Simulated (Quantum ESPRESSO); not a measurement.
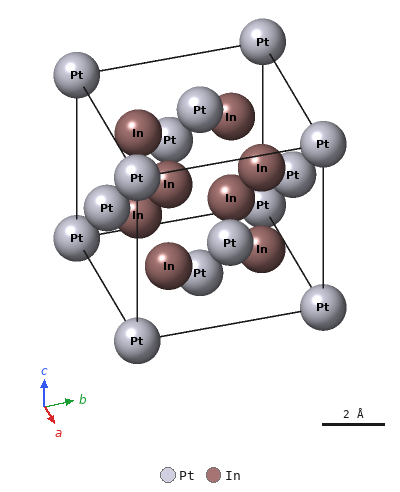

Figure 1. The input geometry (spheres-only view of the cell 4 times as large as that of the calculation, set on its symmetry axes, seen at an oblique angle).

# Electronic-structure run of In2Pt

The run: band-structure run of In2Pt (Fm-3m, 3 atoms in the cell). Method and program: Kohn-Sham DFT of a periodic cell, PBEsol, PseudoDojo 0.4.1 SR PBEsol standard, no spin polarisation (Quantum ESPRESSO 7.5).

The structure derives from an entry of the Crystallography Open Database.

The input:
```
&CONTROL
  calculation = 'scf'
  prefix = 'pwscf'
  outdir = './tmp'
  pseudo_dir = './pseudo'
  tprnfor = .true.
  tstress = .true.
  disk_io = 'low'
/
&SYSTEM
  ibrav = 0
  nat = 3
  ntyp = 2
  ecutwfc = 84
  nbnd = 31
  occupations = 'smearing'
  smearing = 'fd'
  degauss = 0.00367493
/
&ELECTRONS
  conv_thr = 6d-10
  electron_maxstep = 120
  mixing_beta = 0.5
/
ATOMIC_SPECIES
Pt   195.0840 Pt.upf
In   114.8180 In.upf
CELL_PARAMETERS angstrom
   0.0000000000    3.1820000000    3.1820000000
   3.1820000000    0.0000000000    3.1820000000
   3.1820000000    3.1820000000    0.0000000000
ATOMIC_POSITIONS angstrom
Pt     0.0000000000    0.0000000000    0.0000000000
In     4.7730000000    4.7730000000    4.7730000000
In     1.5910000000    1.5910000000    1.5910000000
K_POINTS automatic
7 7 7 0 0 0
```

File bands.in:
```
&CONTROL
  calculation = 'bands'
  prefix = 'pwscf'
  outdir = './tmp'
  pseudo_dir = './pseudo'
  disk_io = 'low'
  verbosity = 'high'
/
&SYSTEM
  ibrav = 0
  nat = 3
  ntyp = 2
  ecutwfc = 84
  nbnd = 31
  occupations = 'smearing'
  smearing = 'fd'
  degauss = 0.00367493
/
&ELECTRONS
  conv_thr = 1d-08
  electron_maxstep = 120
  mixing_beta = 0.5
  diago_full_acc = .true.
  startingwfc = 'random'
/
ATOMIC_SPECIES
Pt   195.0840 Pt.upf
In   114.8180 In.upf
CELL_PARAMETERS angstrom
   0.0000000000    3.1820000000    3.1820000000
   3.1820000000    0.0000000000    3.1820000000
   3.1820000000    3.1820000000    0.0000000000
ATOMIC_POSITIONS angstrom
Pt     0.0000000000    0.0000000000    0.0000000000
In     4.7730000000    4.7730000000    4.7730000000
In     1.5910000000    1.5910000000    1.5910000000
K_POINTS crystal
60
 0.0000000000  0.0000000000  0.0000000000 1
 0.0625000000  0.0000000000  0.0625000000 1
 0.1250000000  0.0000000000  0.1250000000 1
 0.1875000000  0.0000000000  0.1875000000 1
 0.2500000000  0.0000000000  0.2500000000 1
 0.3125000000  0.0000000000  0.3125000000 1
 0.3750000000  0.0000000000  0.3750000000 1
 0.4375000000  0.0000000000  0.4375000000 1
 0.5000000000  0.0000000000  0.5000000000 1
 0.5000000000  0.0625000000  0.5625000000 1
 0.5000000000  0.1250000000  0.6250000000 1
 0.5000000000  0.1875000000  0.6875000000 1
 0.5000000000  0.2500000000  0.7500000000 1
 0.4375000000  0.3125000000  0.7500000000 1
 0.3750000000  0.3750000000  0.7500000000 1
 0.3375000000  0.3375000000  0.6750000000 1
 0.3000000000  0.3000000000  0.6000000000 1
 0.2625000000  0.2625000000  0.5250000000 1
 0.2250000000  0.2250000000  0.4500000000 1
 0.1875000000  0.1875000000  0.3750000000 1
 0.1500000000  0.1500000000  0.3000000000 1
 0.1125000000  0.1125000000  0.2250000000 1
 0.0750000000  0.0750000000  0.1500000000 1
 0.0375000000  0.0375000000  0.0750000000 1
 0.0000000000  0.0000000000  0.0000000000 1
 0.0625000000  0.0625000000  0.0625000000 1
 0.1250000000  0.1250000000  0.1250000000 1
 0.1875000000  0.1875000000  0.1875000000 1
 0.2500000000  0.2500000000  0.2500000000 1
 0.3125000000  0.3125000000  0.3125000000 1
 0.3750000000  0.3750000000  0.3750000000 1
 0.4375000000  0.4375000000  0.4375000000 1
 0.5000000000  0.5000000000  0.5000000000 1
 0.5250000000  0.4500000000  0.5250000000 1
 0.5500000000  0.4000000000  0.5500000000 1
 0.5750000000  0.3500000000  0.5750000000 1
 0.6000000000  0.3000000000  0.6000000000 1
 0.6250000000  0.2500000000  0.6250000000 1
 0.5833333333  0.2500000000  0.6666666667 1
 0.5416666667  0.2500000000  0.7083333333 1
 0.5000000000  0.2500000000  0.7500000000 1
 0.5000000000  0.2857142857  0.7142857143 1
 0.5000000000  0.3214285714  0.6785714286 1
 0.5000000000  0.3571428571  0.6428571429 1
 0.5000000000  0.3928571429  0.6071428571 1
 0.5000000000  0.4285714286  0.5714285714 1
 0.5000000000  0.4642857143  0.5357142857 1
 0.5000000000  0.5000000000  0.5000000000 1
 0.4821428571  0.4821428571  0.5357142857 1
 0.4642857143  0.4642857143  0.5714285714 1
 0.4464285714  0.4464285714  0.6071428571 1
 0.4285714286  0.4285714286  0.6428571429 1
 0.4107142857  0.4107142857  0.6785714286 1
 0.3928571429  0.3928571429  0.7142857143 1
 0.3750000000  0.3750000000  0.7500000000 1
 0.6250000000  0.2500000000  0.6250000000 1
 0.5937500000  0.1875000000  0.5937500000 1
 0.5625000000  0.1250000000  0.5625000000 1
 0.5312500000  0.0625000000  0.5312500000 1
 0.5000000000  0.0000000000  0.5000000000 1
```

Command:
```bash
OMP_NUM_THREADS=1 pw.x -in pw.in > pw.out
OMP_NUM_THREADS=1 pw.x -in bands.in > bands.out
```

Log:
```
This program is part of the open-source Quantum ESPRESSO suite
     for quantum simulation of materials; please cite
         "P. Giannozzi et al., J. Phys.:Condens. Matter 21 395502 (2009);
         "P. Giannozzi et al., J. Phys.:Condens. Matter 29 465901 (2017);
         "P. Giannozzi et al., J. Chem. Phys. 152 154105 (2020);
          URL
     in publications or presentations arising from this work. More details at

     Message from routine setup:
     using ibrav=0 with symmetry is DISCOURAGED, use correct ibrav instead

     G-vector sticks info
     --------------------
     sticks:   dense  smooth     PW     G-vecs:    dense   smooth      PW
     Sum        1663    1663    475                45143    45143    6879

     Using Slab Decomposition

     bravais-lattice index     =            0
     lattice parameter (alat)  =       8.5038  a.u.
     unit-cell volume          =     434.8376 (a.u.)^3
     number of atoms/cell      =            3
     number of atomic types    =            2
     number of electrons       =        44.00
     number of Kohn-Sham states=           31
     kinetic-energy cutoff     =      84.0000  Ry
     charge density cutoff     =     336.0000  Ry
     scf convergence threshold =      6.0E-10
     mixing beta               =       0.5000
     number of iterations used =            8  plain     mixing
     Exchange-correlation= PBESOL
                           (   1   4  10   8   0   0   0)

     celldm(1)=   8.503820  celldm(2)=   0.000000  celldm(3)=   0.000000
     celldm(4)=   0.000000  celldm(5)=   0.000000  celldm(6)=   0.000000

     crystal axes: (cart. coord. in units of alat)
               a(1) = (   0.000000   0.707107   0.707107 )
               a(2) = (   0.707107   0.000000   0.707107 )
               a(3) = (   0.707107   0.707107   0.000000 )

     reciprocal axes: (cart. coord. in units 2 pi/alat)
               b(1) = ( -0.707107  0.707107  0.707107 )
               b(2) = (  0.707107 -0.707107  0.707107 )
               b(3) = (  0.707107  0.707107 -0.707107 )

     PseudoPot. # 1 for Pt read from file:
     Pt.upf
     Pseudo is Norm-conserving + core correction, Zval = 18.0
     Generated using ONCVPSP code by D. R. Hamann
     Using radial grid of 1358 points,  8 beta functions with:
                l(1) =   0
                l(2) =   0
                l(3) =   1
                l(4) =   1
                l(5) =   2
                l(6) =   2
                l(7) =   3
                l(8) =   3

     PseudoPot. # 2 for In read from file:
     In.upf
     Pseudo is Norm-conserving + core correction, Zval = 13.0
     Generated using ONCVPSP code by D. R. Hamann
     Using radial grid of 1940 points,  6 beta functions with:
                l(1) =   0
                l(2) =   0
                l(3) =   1
                l(4) =   1
                l(5) =   2
                l(6) =   2

     atomic species   valence    mass     pseudopotential
     Pt               18.00   195.08400     Pt( 1.00)
     In               13.00   114.81800     In( 1.00)

     48 Sym. Ops., with inversion, found

   Cartesian axes

     site n.     atom                  positions (alat units)
         1        Pt     tau(   1) = (   0.0000000   0.0000000   0.0000000  )
         2        In     tau(   2) = (   1.0606602   1.0606602   1.0606602  )
         3        In     tau(   3) = (   0.3535534   0.3535534   0.3535534  )

     number of k points=    20  Fermi-Dirac smearing, width (Ry)=  0.0037
                       cart. coord. in units 2pi/alat
        k(    1) = (   0.0000000   0.0000000   0.0000000), wk =   0.0058309
        k(    2) = (   0.1010153   0.1010153  -0.1010153), wk =   0.0466472
        k(    3) = (   0.2020305   0.2020305  -0.2020305), wk =   0.0466472
        k(    4) = (   0.3030458   0.3030458  -0.3030458), wk =   0.0466472
        k(    5) = (   0.2020305  -0.0000000   0.0000000), wk =   0.0349854
        k(    6) = (   0.3030458   0.1010153  -0.1010153), wk =   0.1399417
        k(    7) = (   0.4040610   0.2020305  -0.2020305), wk =   0.1399417
        k(    8) = (  -0.2020305  -0.4040610   0.4040610), wk =   0.1399417
        k(    9) = (  -0.1010153  -0.3030458   0.3030458), wk =   0.1399417
        k(   10) = (  -0.0000000  -0.2020305   0.2020305), wk =   0.0699708
        k(   11) = (   0.4040610  -0.0000000   0.0000000), wk =   0.0349854
        k(   12) = (   0.5050763   0.1010153  -0.1010153), wk =   0.1399417
        k(   13) = (  -0.1010153  -0.5050763   0.5050763), wk =   0.1399417
        k(   14) = (   0.0000000  -0.4040610   0.4040610), wk =   0.0699708
        k(   15) = (   0.6060915  -0.0000000   0.0000000), wk =   0.0349854
        k(   16) = (  -0.0000000  -0.6060915   0.6060915), wk =   0.0699708
        k(   17) = (   0.4040610   0.2020305   0.0000000), wk =   0.1399417
        k(   18) = (  -0.2020305  -0.4040610   0.6060915), wk =   0.2798834
        k(   19) = (  -0.1010153  -0.5050763   0.7071068), wk =   0.1399417
        k(   20) = (   0.0000000  -0.4040610   0.6060915), wk =   0.1399417

     Dense  grid:    45143 G-vectors     FFT dimensions: (  50,  50,  50)

     Initial potential from superposition of free atoms

     starting charge      43.9929, renormalised to      44.0000
     Starting wfcs are   28 randomized atomic wfcs +    3 random wfcs

     Self-consistent Calculation

     iteration #  1     ecut=    84.00 Ry     beta= 0.50
     Davidson diagonalization with overlap
     ethr =  1.00E-02,  avg # of iterations =  4.4

     Threshold (ethr) on eigenvalues was too large:
     Diagonalizing with lowered threshold

     Davidson diagonalization with overlap
     ethr =  1.84E-04,  avg # of iterations =  4.6

     total energy              =    -526.39076031 Ry
     estimated scf accuracy    <       0.08768602 Ry

     iteration #  2     ecut=    84.00 Ry     beta= 0.50
     Davidson diagonalization with overlap
     ethr =  1.99E-04,  avg # of iterations =  2.0

     total energy              =    -526.39865402 Ry
     estimated scf accuracy    <       0.03427522 Ry

     iteration #  3     ecut=    84.00 Ry     beta= 0.50
     Davidson diagonalization with overlap
     ethr =  7.79E-05,  avg # of iterations =  2.5

     total energy              =    -526.40628928 Ry
     estimated scf accuracy    <       0.00816778 Ry

     iteration #  4     ecut=    84.00 Ry     beta= 0.50
     Davidson diagonalization with overlap
     ethr =  1.86E-05,  avg # of iterations =  3.0

     total energy              =    -526.40727839 Ry
     estimated scf accuracy    <       0.00024685 Ry

     iteration #  5     ecut=    84.00 Ry     beta= 0.50
     Davidson diagonalization with overlap
     ethr =  5.61E-07,  avg # of iterations =  5.2

     total energy              =    -526.40731032 Ry
     estimated scf accuracy    <       0.00000707 Ry

     iteration #  6     ecut=    84.00 Ry     beta= 0.50
     Davidson diagonalization with overlap
     ethr =  1.61E-08,  avg # of iterations =  4.1

     total energy              =    -526.40731318 Ry
     estimated scf accuracy    <       0.00000065 Ry

     iteration #  7     ecut=    84.00 Ry     beta= 0.50
     Davidson diagonalization with overlap
     ethr =  1.47E-09,  avg # of iterations =  2.3

     total energy              =    -526.40731325 Ry
     estimated scf accuracy    <       0.00000004 Ry

     iteration #  8     ecut=    84.00 Ry     beta= 0.50
     Davidson diagonalization with overlap
     ethr =  8.40E-11,  avg # of iterations =  3.0

     total energy              =    -526.40731326 Ry
     estimated scf accuracy    <          8.9E-09 Ry

     iteration #  9     ecut=    84.00 Ry     beta= 0.50
     Davidson diagonalization with overlap
     ethr =  2.03E-11,  avg # of iterations =  2.0

     End of self-consistent calculation

          k = 0.0000 0.0000 0.0000 (  5673 PWs)   bands (ev):

   -84.7659 -38.8970 -38.8970 -38.8970  -0.9956  -0.9956  -0.8070  -0.8070
    -0.8070  -0.4804  -0.4804  -0.4804  -0.2439  -0.2439   3.7529   9.4880
     9.4880   9.4880  10.8800  10.8800  14.7404  18.1894  18.1894  18.1894
    18.4922  18.4922  18.4922  19.4416  19.7773  19.7773  19.7773

          k = 0.1010 0.1010-0.1010 (  5702 PWs)   bands (ev):

   -84.7659 -38.8972 -38.8970 -38.8970  -0.9598  -0.9598  -0.8077  -0.7903
    -0.7903  -0.4951  -0.4951  -0.4871  -0.2843  -0.2843   4.0130   9.1769
     9.5884   9.5884  10.8329  10.8329  14.5291  16.0491  17.1053  17.1053
    18.9059  19.0611  19.0611  19.4073  20.2355  20.2355  22.2367

          k = 0.2020 0.2020-0.2020 (  5663 PWs)   bands (ev):

   -84.7659 -38.8974 -38.8971 -38.8971  -0.8597  -0.8597  -0.7886  -0.7436
    -0.7436  -0.5377  -0.5377  -0.5258  -0.3939  -0.3939   4.7624   8.4956
     9.7934   9.7934  10.7865  10.7865  12.4419  16.0108  16.0108  16.2817
    18.0650  18.8115  18.8115  20.5773  21.7391  21.7391  25.8627

          k = 0.3030 0.3030-0.3030 (  5642 PWs)   bands (ev):

   -84.7659 -38.8977 -38.8971 -38.8971  -0.7337  -0.7158  -0.7158  -0.6777
    -0.6777  -0.6013  -0.6013  -0.5993  -0.5438  -0.5438   5.7945   7.6726
     9.9000   9.9000  10.8608  10.8608  10.9132  15.2988  15.2988  16.8009
    17.3704  18.6038  18.6038  22.8299  23.3317  23.3317  25.8275

          k = 0.2020-0.0000 0.0000 (  5709 PWs)   bands (ev):

   -84.7659 -38.8972 -38.8971 -38.8971  -0.9837  -0.9171  -0.8284  -0.7769
    -0.7769  -0.5044  -0.5044  -0.4749  -0.3442  -0.2458   4.1021   9.1695
     9.5929   9.5929  10.7366  10.8756  14.9289  15.9502  15.9502  16.1543
    18.4556  19.0513  20.0406  20.0406  21.1993  21.1993  21.7292

          k = 0.3030 0.1010-0.1010 (  5661 PWs)   bands (ev):

   -84.7659 -38.8974 -38.8971 -38.8971  -0.9397  -0.8352  -0.8156  -0.7372
    -0.7361  -0.5441  -0.5389  -0.4898  -0.4539  -0.2882   4.7001   8.7026
     9.7668   9.7815  10.6059  10.8606  13.1747  14.9608  14.9736  16.2330
    18.5759  19.4296  19.8314  20.1422  22.1779  22.5994  24.8523

          k = 0.4041 0.2020-0.2020 (  5650 PWs)   bands (ev):

   -84.7659 -38.8976 -38.8972 -38.8971  -0.8395  -0.7966  -0.6791  -0.6774
    -0.6751  -0.6254  -0.5976  -0.5932  -0.5206  -0.4013   5.7010   8.0230
     9.8549   9.9397  10.7088  10.8791  11.1757  14.1622  14.4687  16.4651
    18.9480  19.7107  19.7294  20.2778  23.9285  24.0060  25.7463

          k =-0.2020-0.4041 0.4041 (  5655 PWs)   bands (ev):

   -84.7659 -38.8977 -38.8972 -38.8971  -0.7576  -0.7331  -0.7031  -0.6895
    -0.6654  -0.6051  -0.6043  -0.5786  -0.5568  -0.5218   6.2955   7.5710
     9.7784  10.0280  10.5596  10.7969  10.9722  13.5701  14.7345  16.7338
    18.3235  19.2362  20.1598  22.3382  23.1703  23.3757  26.3381

          k =-0.1010-0.3030 0.3030 (  5659 PWs)   bands (ev):

   -84.7659 -38.8975 -38.8972 -38.8971  -0.8677  -0.7887  -0.7283  -0.7254
    -0.6787  -0.6096  -0.5673  -0.5238  -0.5234  -0.3865   5.3317   8.2586
     9.7092  10.0108  10.6340  10.8884  11.7772  13.6028  15.7514  17.2032
    17.7809  18.8908  20.2880  20.8811  21.6022  24.4467  25.2487

          k =-0.0000-0.2020 0.2020 (  5667 PWs)   bands (ev):

   -84.7659 -38.8973 -38.8971 -38.8971  -0.9412  -0.8688  -0.8134  -0.7727
    -0.7451  -0.5370  -0.5131  -0.4903  -0.3903  -0.2995   4.4418   8.8392
     9.6246   9.7815  10.7011  10.8523  14.0370  14.0669  16.9926  17.1084
    18.0288  18.5536  19.3290  20.2912  20.5181  22.7554  23.9152

          k = 0.4041-0.0000 0.0000 (  5654 PWs)   bands (ev):

   -84.7659 -38.8975 -38.8971 -38.8971  -0.9567  -0.8764  -0.7404  -0.7084
    -0.7084  -0.5732  -0.5581  -0.5581  -0.4549  -0.2501   5.1467   8.6224
     9.9398   9.9398  10.2789  10.8654  13.1415  13.9084  13.9084  15.1641
    17.5517  21.3791  21.4497  21.4497  23.8704  23.8704  24.1588

          k = 0.5051 0.1010-0.1010 (  5640 PWs)   bands (ev):

   -84.7659 -38.8976 -38.8972 -38.8971  -0.9145  -0.8736  -0.6858  -0.6673
    -0.6636  -0.6396  -0.6034  -0.5935  -0.4670  -0.2930   6.0532   8.2920
     9.7300  10.1722  10.4082  10.8615  11.4135  12.9430  13.2955  15.8139
    18.0101  21.2519  21.5708  22.2964  24.9762  24.9860  25.8263

          k =-0.1010-0.5051 0.5051 (  5656 PWs)   bands (ev):

   -84.7659 -38.8976 -38.8973 -38.8971  -0.8232  -0.8180  -0.7779  -0.6762
    -0.6442  -0.6168  -0.6087  -0.5323  -0.5116  -0.4068   7.0514   7.7891
     9.3238  10.2201  10.3048  10.7238  11.0229  12.1685  13.5282  16.2879
    19.7567  20.4511  20.8466  22.5213  23.5538  24.0474  26.6187

          k = 0.0000-0.4041 0.4041 (  5648 PWs)   bands (ev):

   -84.7659 -38.8975 -38.8974 -38.8971  -0.8420  -0.7637  -0.7020  -0.6961
    -0.6908  -0.6022  -0.5748  -0.5634  -0.5415  -0.4381   6.3281   8.0464
     9.5128  10.3177  10.4559  10.4979  11.5350  11.9452  14.5273  16.6996
    19.3809  19.9248  20.6239  22.4173  22.6207  22.9612  25.6410

          k = 0.6061-0.0000 0.0000 (  5642 PWs)   bands (ev):

   -84.7659 -38.8977 -38.8972 -38.8972  -0.9350  -0.9126  -0.7470  -0.6518
    -0.6518  -0.6019  -0.6019  -0.6011  -0.4446  -0.2535   6.8370   8.2851
     8.9666  10.5054  10.5054  10.8570  11.3437  12.4389  12.4389  15.2745
    17.2654  23.3470  23.3470  24.1295  25.0754  25.3138  26.0077

          k =-0.0000-0.6061 0.6061 (  5638 PWs)   bands (ev):

   -84.7659 -38.8977 -38.8972 -38.8972  -0.9032  -0.8911  -0.7800  -0.6343
    -0.6311  -0.6309  -0.6196  -0.5617  -0.4612  -0.2951   7.7248   8.0481
     8.3586  10.6272  10.6842  10.7176  10.8036  11.9941  12.5409  15.7770
    17.8618  22.5798  22.6703  23.8833  24.7749  25.2392  26.6361

          k = 0.4041 0.2020 0.0000 (  5647 PWs)   bands (ev):

   -84.7659 -38.8975 -38.8972 -38.8971  -0.9064  -0.8358  -0.7081  -0.6998
    -0.6743  -0.6065  -0.6000  -0.5569  -0.4859  -0.3236   5.4518   8.3891
     9.7341  10.0881  10.4643  10.8827  12.0949  12.9363  14.5430  16.8052
    18.4739  19.1842  20.5355  21.8981  22.6199  24.6985  25.2457

          k =-0.2020-0.4041 0.6061 (  5636 PWs)   bands (ev):

   -84.7659 -38.8976 -38.8973 -38.8971  -0.8339  -0.7926  -0.7262  -0.6911
    -0.6592  -0.6055  -0.6023  -0.5581  -0.5245  -0.4211   6.5238   7.9109
     9.6532  10.1140  10.3715  10.7519  11.1073  12.4125  13.7651  17.4209
    18.3071  20.0816  21.2411  21.9539  22.8679  24.3425  26.5577

          k =-0.1010-0.5051 0.7071 (  5651 PWs)   bands (ev):

   -84.7659 -38.8976 -38.8973 -38.8972  -0.8861  -0.8624  -0.7640  -0.6600
    -0.6445  -0.6191  -0.6066  -0.5597  -0.4784  -0.3301   7.0551   8.1289
     9.1220  10.1784  10.5378  10.7793  11.0640  11.9124  12.8119  16.5605
    18.3205  20.4667  22.9698  23.0035  24.2795  25.7912  25.9827

          k = 0.0000-0.4041 0.6061 (  5647 PWs)   bands (ev):

   -84.7659 -38.8975 -38.8974 -38.8972  -0.8223  -0.8163  -0.8032  -0.7202
    -0.6316  -0.6207  -0.5818  -0.5149  -0.4788  -0.4280   7.5722   7.8674
     9.0586   9.7049  10.5823  10.7743  11.2308  11.5006  12.9568  17.4084
    19.3003  19.9205  21.0141  22.6299  24.5655  25.2559  26.1289

     the Fermi energy is    13.7185 ev

!    total energy              =    -526.40731326 Ry
     estimated scf accuracy    <          3.5E-11 Ry
     smearing contrib. (-TS)   =      -0.00095647 Ry
     internal energy E=F+TS    =    -526.40635680 Ry

     The total energy is F=E-TS. E is the sum of the following terms:
     one-electron contribution =    -169.97697060 Ry
     hartree contribution      =     115.76486621 Ry
     xc contribution           =    -126.77220852 Ry
     ewald contribution        =    -345.42204389 Ry

     convergence has been achieved in   9 iterations

     Forces acting on atoms (cartesian axes, Ry/au):

     atom    1 type  1   force =     0.00000000    0.00000000    0.00000000
     atom    2 type  2   force =     0.00000000   -0.00000000   -0.00000000
     atom    3 type  2   force =    -0.00000000    0.00000000   -0.00000000

     Total force =     0.000000     Total SCF correction =     0.000000

     Computing stress (Cartesian axis) and pressure

          total   stress  (Ry/bohr**3)                   (kbar)     P=        7.19
   0.00004889  -0.00000000  -0.00000000            7.19       -0.00       -0.00
  -0.00000000   0.00004889  -0.00000000           -0.00        7.19       -0.00
  -0.00000000  -0.00000000   0.00004889           -0.00       -0.00        7.19

=------------------------------------------------------------------------------=
   JOB DONE.
=------------------------------------------------------------------------------=
```

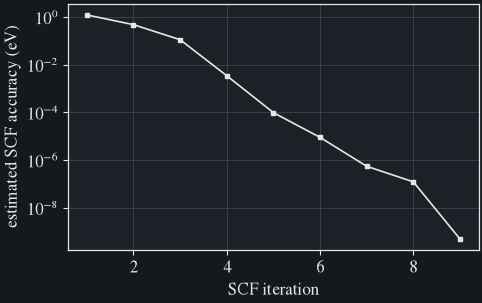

Figure 2. Convergence of the self-consistent field: estimated SCF accuracy against the iteration. The field takes 9 iterations in all.

Results in brief:

| quantity | value |
| --- | --- |
| outcome | converged |
| space group (tolerance 0.01 Å) | Fm-3m (225) |
| electrons treated | 44 |
| free energy | −7162.1364 eV |
| Fermi energy of the self-consistent step | 13.718 eV |
| gap on the k-point mesh | none (metallic) |
| pressure | 0.72 GPa |
| largest force (length of the vector) | under 0.001 eV/Å |
| hardware | 1 thread of Arm Neoverse V1, 24 GiB of memory available, shared host |
| wall time | 5.2 min |
| peak memory | 0.21 GiB |

Remarks:

Spin–orbit coupling is left out, which matters for Pt.
